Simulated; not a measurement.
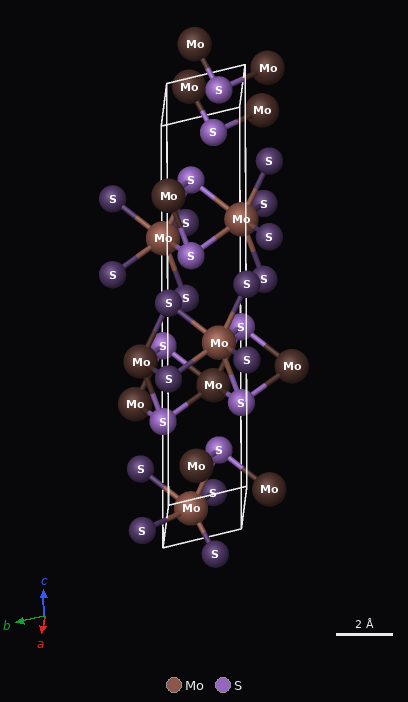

*The structure (ball-and-stick view of the cell of the calculation, set on other vectors, seen at an oblique angle; neighbours outside the cell are drawn fainter). An atom can appear more than once, as a periodic image.*

Near neighbours in the periodic cell (some may lie outside the picture): Mo has 6 S at 2.40 Å; Mo has 5 S at 1.88 to 2.62 Å; S has 3 Mo at 2.40 Å; S has 2 Mo at 1.88 to 2.62 Å.

## Single-point calculation of MoS2

The run: single-point calculation of MoS2 (P1, 9 atoms in the cell). Method and program: DFT, PBE, dispersion d3bj, plane waves, PAW, no spin polarisation.

The structure derives from an entry of the Crystallography Open Database. Some settings of this run were made unusual or wrong on purpose.

### Output
```
Engine: dft, x86_64-unknown-linux-gnu
Pseudopotentials: kind: paw
Pseudopotential: Mo, paw, valence charge 14, recommended cutoff 420 eV (normal), Mo.paw
Pseudopotential: S, paw, valence charge 6, recommended cutoff 420 eV (normal), S.paw
Functional definition: PBE
  parameter kappa = 0.804
  parameter beta = 0.06672455060314922
  exchange = pbe_x(kappa = kappa, mu = beta*pi^2/3)
  correlation = pbe_c(beta = beta)
Crystal: 9 atoms, lattice volume = 154.877 Å³
Basis set: ecut = 420 eV, 2995 PW (Γ), exchange–correlation on 48×48×250 points (8 copies of the dense FFT grid, shifted against one another)
Bands: 48, of which v1, the nominal top of the filled ones, is band 39 counted from 1 (38 counted from 0)
Symmetry: 1 space group operations
Space group: P1 (ITA 1), of the structure as read, at distance tolerance 5.4e-5 Å
k-points: 104 of 200 (time reversal used)
Non-local potential: Mo, projectors of the file, l = 0: 3, l = 1: 2, l = 2: 2, l = 3: 1
Non-local potential: S, projectors of the file, l = 0: 2, l = 1: 2, l = 2: 2
PAW form: soft (Blöchl's): semilocal exchange-correlation on the pseudo side does not see the compensation charge
PAW one-centre angular grid: Mo, 590 points (default); XC on 64 Gauss nodes
PAW one-centre angular grid: S, 110 points (default); XC on 64 Gauss nodes
Initial density: superposition of atomic densities (neutral atoms: chi_scale 0, normalization atom), corrected by the library's trained network
Initial wavefunctions: pseudopotential atomic-orbital guess
Functional: x = pbe(κ = 0.804, μ = 0.2195149727645171), c = pbe(β = 0.06672455060314922)
SCF iter   1: F=—  HF=-20288.551291 eV  |F-HF|=—  |Δ(HF+E_count)|=         —  Δρ=8.30e-3  dr2=2.68e-1  ethr=1.77e-3  ⟨swp⟩=7.9  Hψ=20966  notcnv=0
preconditioner: auto → Kerker (q_TF=auto, 2.434 Å⁻¹)  [metal: Δε(μ)=0.032 eV  Ē_g=7.743 eV  σ=0.050 eV  W_gap=0.33  n_scr=38 (ndim 8)  ℏωp=21.9 eV  f_vac=0.006  D(μ)=0.65/eV (n_scr^D=4)]
SCF iter   2: F=—  HF=-20288.545333 eV  |F-HF|=—  |Δ(HF+E_count)|=   5.96e-3  Δρ=4.58e-3  dr2=1.58e-1  ethr=3.43e-4  ⟨swp⟩=1.1  Hψ=5840  notcnv=0  defer=6
preconditioner: auto → Resta (q_TF=auto, 2.434 Å⁻¹)  ε∞=9.0  [insulator: Δε(μ)=0.078 eV  Ē_g=7.746 eV  σ=0.050 eV  W_gap=0.73  n_scr=38 (ndim 8)  ℏωp=21.9 eV  f_vac=0.006  D(μ)=0.52/eV (n_scr^D=4)  ε∞_Penn≈9.0]
SCF iter   3: F=—  HF=-20288.535227 eV  |F-HF|=—  |Δ(HF+E_count)|=   1.01e-2  Δρ=9.55e-4  dr2=3.12e-2  ethr=2.03e-4  ⟨swp⟩=2.0  Hψ=5489  notcnv=0  defer=24
SCF iter   4: F=—  HF=-20288.529797 eV  |F-HF|=—  |Δ(HF+E_count)|=   5.43e-3  Δρ=5.62e-4  dr2=2.04e-3  ethr=4.00e-5  ⟨swp⟩=1.3  Hψ=5790  notcnv=0  defer=143
automatic band count: iteration 4 solves 47 bands in place of 48: the levels show a gap, and the empty bands left out lie too high to hold charge; the band table lists the bands solved (type scf.n_extra_bands for more)
SCF iter   5: F=—  HF=-20288.529340 eV  |F-HF|=—  |Δ(HF+E_count)|=   4.56e-4  Δρ=1.75e-4  dr2=1.33e-4  ethr=2.62e-6  ⟨swp⟩=2.0  Hψ=5823  notcnv=0  defer=145
SCF iter   6: F=—  HF=-20288.529322 eV  |F-HF|=—  |Δ(HF+E_count)|=   1.81e-5  Δρ=5.20e-5  dr2=6.02e-6  ethr=1.70e-7  ⟨swp⟩=2.0  Hψ=6556  notcnv=0  defer=56
automatic band count: iteration 6 solves 46 bands in place of 47: the levels show a gap, and the empty bands left out lie too high to hold charge; the band table lists the bands solved (type scf.n_extra_bands for more)
SCF iter   7: F=—  HF=-20288.529114 eV  |F-HF|=—  |Δ(HF+E_count)|=   2.08e-4  Δρ=1.30e-5  dr2=6.70e-7  ethr=7.72e-9  ⟨swp⟩=2.0  Hψ=7125  notcnv=0  defer=57
SCF iter   8: F=—  HF=-20288.529114 eV  |F-HF|=—  |Δ(HF+E_count)|=   1.61e-7  Δρ=3.36e-6  dr2=5.03e-8  ethr=8.58e-10  ⟨swp⟩=2.0  Hψ=6964  notcnv=0  defer=57
SCF iter   9: F=—  HF=-20288.529114 eV  |F-HF|=—  |Δ(HF+E_count)|=   6.25e-9  Δρ=9.65e-7  dr2=4.46e-9  ethr=6.44e-11  ⟨swp⟩=2.0  Hψ=7266  notcnv=0  defer=57
SCF iter  10: F=—  HF=-20288.529114 eV  |F-HF|=—  |Δ(HF+E_count)|=  7.28e-12  Δρ=2.88e-7  dr2=3.37e-10  ethr=5.72e-12  ⟨swp⟩=2.1  Hψ=6832  notcnv=0  defer=57
SCF iter  11: F=—  HF=-20288.529114 eV  |F-HF|=—  |Δ(HF+E_count)|=  5.82e-11  Δρ=8.46e-8  dr2=2.50e-11  ethr=4.32e-13 (applied; sched 1.00e-12)  ⟨swp⟩=2.0  Hψ=7062  notcnv=0  defer=75
SCF iter  12: F=—  HF=-20288.529114 eV  |F-HF|=—  |Δ(HF+E_count)|=  3.64e-12  Δρ=2.26e-8  dr2=1.44e-12  ethr=3.20e-14 (applied; sched 1.00e-12)  ⟨swp⟩=2.0  Hψ=7042  notcnv=0  defer=94
SCF iter  13: F=—  HF=-20288.529114 eV  |F-HF|=—  |Δ(HF+E_count)|=    0.00e0  Δρ=5.85e-9  dr2=7.47e-14  ethr=1.84e-15 (applied; sched 1.00e-12)  ⟨swp⟩=2.0  Hψ=7381  notcnv=0  defer=95
SCF iter  14: F=-20288.529114 eV  HF=-20288.529114 eV  |F-HF|=3.64e-12  |Δ(HF+E_count)|=  3.64e-12  Δρ=1.34e-9  dr2=3.74e-15  ethr=1.00e-12  ⟨swp⟩=6.9  Hψ=16194  notcnv=0
SCF 1 converged in 14 iterations: F = -20288.529114 eV  dr2 = 3.74e-15
  greatest PAW one-centre occupation: 0.998 electrons in one spin orbital (limit 2), on the Mo atom at site 1 (counted from 0), in its partial waves of l = 0
```

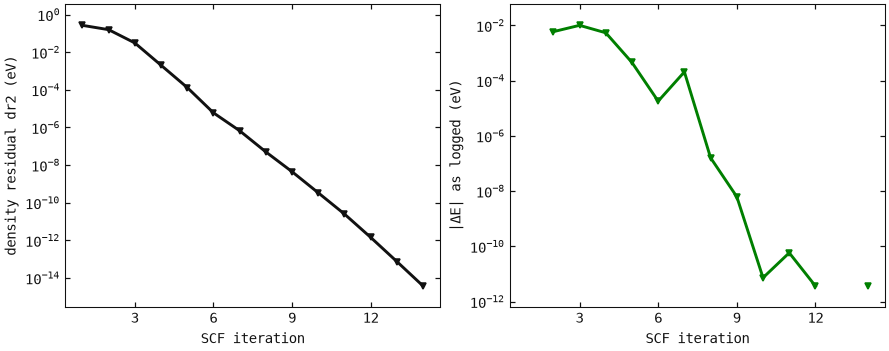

*Convergence of the self-consistent field: density residual dr2 and size of the energy change against the SCF iteration.*

The residual falls at every step.

```
SCF converged after 14 iterations
Free energy (F): -20288.529114 eV
Harris-Foulkes:  -20288.529114 eV  (|F-HF|=3.64e-12)
Internal energy: -20288.528478 eV  (E = F + TS)
E sigma→0 (E₀):  -20288.528796 eV
Entropy (-TS):   -0.000636 eV (-0.071 meV/atom)
Fermi energy:    11.963363 eV
--- Per-component energies (eV) ---
  E_band       = -421.490064
  E_kinetic    = 1982.356079
  E_local      = -5612.734998  (includes V_loc(G=0)·N_el)
  E_nonlocal   = 601.495368
  E_hartree    = 2144.795928
  E_xc         = -1139.051235
  E_vxc        = -1219.709087  (∫ρ·V_xc dr)
  E_paw        = -13206.525598  (= ΣΔE_a)
  E_vpaw       = -462.489405  (= ΣTr[D̂ρ^β])
  E_aug_tail   = 0.000123  (compensation charges beyond the density's cutoff)
  E_ewald      = -5054.896221
  E_disp       = -3.967924  (pairwise vdW)
  E_smearing   = -0.000636  (= −TS)
  E_closure    = 0.000000  (closes the sum)
  Σ components = -20288.529114   (vs F -20288.529114, Δ=0.00e0)
--- Forces (eV/Å), atoms counted from 1 ---
  atom   1  Mo     0.00386070    -0.00704721     0.01790321
  atom   2  Mo     2.53292081     5.45952883    10.45078092
  atom   3  Mo    -0.00276773     0.00462536     0.00788631
  atom   4  S      0.00050223     0.00008344    -0.00616033
  atom   5  S     -0.01274535    -0.01074779     0.02498489
  atom   6  S      0.68994242     0.69843378     0.07727961
  atom   7  S      0.00485794     0.00485861    -0.02201715
  atom   8  S      0.00400404    -0.00226748    -0.01288541
  atom   9  S     -3.22057503    -6.14746752   -10.53777217
  max |Σ_I F_I| component: 1.28e-7 eV/Å
--- Stress (GPa, compression-positive) ---
        4.898130       3.795292       6.338268
        3.795292       5.179018      11.240599
        6.338268      11.240599      16.974704
  P = ⅓ Tr σ = 9.0173 GPa (90.173 kbar)
--- Band table (eV; the first three rows and the last of 104) ---
  k-point 0: bands = ["-50.0700", "-49.9602", "-49.6386", "-24.4388", "-24.2327", "-24.1227", "-23.9899", "-23.9879", "-23.8789", "-23.8785", "-23.5127", "-23.4236", "-3.6005", "-3.3526", "-3.2603", "-2.2455", "-2.1373", "-1.7358", "4.4899", "5.2285", "5.3425", "7.0882", "8.0308", "8.1430", "8.1433", "8.2569", "8.2570", "8.4255", "8.6808", "9.1253", "9.2677", "9.2685", "9.3834", "9.3842", "9.9291", "10.5642", "10.7232", "11.4446", "11.4852", "12.4635", "13.3146", "13.5488", "13.5554", "13.6577", "13.6660", "13.8016"]
  k-point 1: bands = ["-50.0700", "-49.9602", "-49.6386", "-24.4388", "-24.2327", "-24.1226", "-23.9899", "-23.9879", "-23.8789", "-23.8785", "-23.5127", "-23.4236", "-3.5741", "-3.4473", "-3.1702", "-2.3824", "-1.9453", "-1.8132", "4.6570", "4.7972", "5.6625", "7.0246", "8.0012", "8.1430", "8.1435", "8.2569", "8.2569", "8.3800", "8.6717", "9.2674", "9.2684", "9.3663", "9.3835", "9.3883", "9.8382", "10.2833", "11.0719", "11.2390", "11.5615", "12.4634", "13.3143", "13.5488", "13.5560", "13.6581", "13.6650", "13.7987"]
  k-point 2: bands = ["-50.0659", "-49.9562", "-49.6347", "-24.4355", "-24.2248", "-24.1147", "-24.0284", "-23.9988", "-23.9187", "-23.8881", "-23.5183", "-23.4616", "-3.4484", "-3.2030", "-3.1211", "-2.1755", "-2.0571", "-1.6738", "4.6572", "5.3767", "5.4764", "7.0119", "7.7633", "7.8136", "7.9251", "8.2065", "8.3007", "8.3686", "8.4161", "8.6959", "9.0292", "9.1469", "9.3306", "9.4974", "9.8438", "10.4904", "10.6442", "11.1750", "11.3523", "12.5352", "13.2230", "13.4265", "13.4958", "13.5793", "13.6014", "13.6850"]
  k-point 103: bands = ["-50.0274", "-49.9177", "-49.5950", "-24.5011", "-24.3993", "-24.2881", "-24.1490", "-24.0826", "-24.0389", "-23.9733", "-23.7807", "-23.5256", "-1.7382", "-1.5345", "-1.4166", "-1.3694", "-1.2437", "-0.7861", "4.5287", "4.7896", "4.9342", "5.7115", "5.8952", "6.2008", "6.6118", "6.7166", "6.8457", "7.4304", "7.5479", "7.6743", "8.2483", "8.6316", "9.0586", "9.5343", "9.7617", "9.9472", "10.1247", "10.2049", "11.6554", "13.0922", "13.1598", "13.2099", "13.4614", "13.6135", "13.7383", "13.9577"]
```

This output came from the following input.

### Input
```yaml
crystal:
  lattice:
    - [-1.5764743774, -2.7305337185, 0.0]
    - [1.5764743774, -2.7305337185, 0.0]
    - [0.5254914591, -0.9101779062, 17.9896049492]
  atoms:
    - { symbol: Mo, position: [1.0, 0.7632942428, 0.7101172715] }
    - { symbol: Mo, position: [0.3333333333, 0.3188497984, 0.0434506048] }
    - { symbol: Mo, position: [0.6666666667, 0.5410720206, 0.3767839382] }
    - { symbol: S, position: [1.0, 0.8454469579, 0.4636591264] }
    - { symbol: S, position: [0.3333333333, 0.0676691801, 0.7969924598] }
    - { symbol: S, position: [0.6666666667, 0.6232247356, 0.1303257931] }
    - { symbol: S, position: [1.0, 0.9033921326, 0.2898236021] }
    - { symbol: S, position: [0.3333333333, 0.1256143549, 0.6231569354] }
    - { symbol: S, position: [0.6666666667, 0.3478365771, 0.9564902687] }
basis:
  ecutwfc: 420
kpoints:
  mp_grid: { grid: [10, 10, 2] }
hamiltonian:
  xc: pbe
  dispersion: d3bj
scf:
  occupations: { method: gaussian, width: 0.05 }
  convergence: { dr2_threshold: 1.0e-14 }
  max_iter: 80
output:
  forces: true
  eigenvalues: true
  stress: true
```

Launch command:
```bash
dft run input.yaml --threads 2 --pin off --max-ram 5120MiB --backend cpu --events-out ev --progress --plain --runs-dir out
```

### Outcome

- outcome: converged
- space group (tolerance 0.01 Å): P1 (1)
- electrons treated: 78
- free energy: −20288.5291 eV
- Fermi energy: 11.963 eV
- gap on the k-point mesh: 0.07 eV
- pressure: 9.02 GPa
- largest force (length of the vector): 12.618 eV/Å
- hardware: 2 threads of Intel Xeon (Granite Rapids), 32 GiB of memory available, shared host
- wall time: 18 s (CPU time 36 s)
- peak memory: 0.82 GiB

This input holds a deliberate fault: an extremely tight threshold (`scf.convergence.dr2_threshold`). The threshold was met all the same, at the cost of more iterations.
